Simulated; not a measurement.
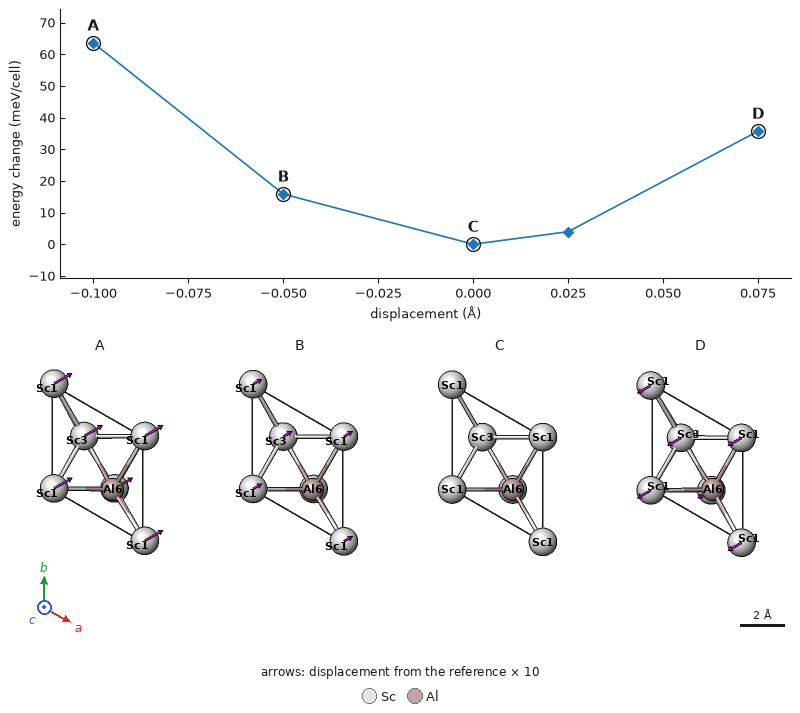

A scan of solid Sc₂Al (P6_3/mmc): the whole Sc sublattice is shifted rigidly, towards the nearest copy of atom 1 (Sc) at 4.851 Å, all else fixed. The lettered frames are marked on the plot. A ball-and-stick model of the cell of the calculation, seen along the c axis. Purple arrows: displacements from the reference.

Level of theory: DFT PBEsol, scalar-relativistic, plane waves, PAW. Set-up: plane-wave cutoff 420 eV; k-point mesh 12 × 12 × 8; occupations gaussian; smearing width 0.15 eV; no spin polarisation. Energies (free energies at the smearing named) are counted from the relaxed crystal.

> What does the scan show?

Of the computed points the lowest is at the displacement 0.00 Å, 0.0 meV/cell. The end points stand at 63.6 meV/cell (−0.10 Å) and 35.7 meV/cell (0.075 Å). A fit over the points gives a curvature at zero of about 13 eV/Å² per cell. At the highest point the shortest interatomic distance is 2.71 Å, against 2.80 Å in the reference. The distortion takes the space group from P6_3/mmc to Ama2.

The computed points:

```tsv
displacement (Å)	energy change (meV/cell)
−0.100	63.6
−0.050	15.9
0.000	0.0
0.025	4.0
0.075	35.7
```

Cost: 5 of the runs behind this (PBEsol single point; inputs of 6 atoms) needed 28 s to 1.7 min of wall time each (median 74 s), on one thread of Arm Neoverse V2. Launch command: `dft run input.yaml --threads 1 --pin off --max-ram 2560MiB --backend cpu --events-out ev --progress --plain --runs-dir out`. The hosts were shared with other jobs. The program was a development build.
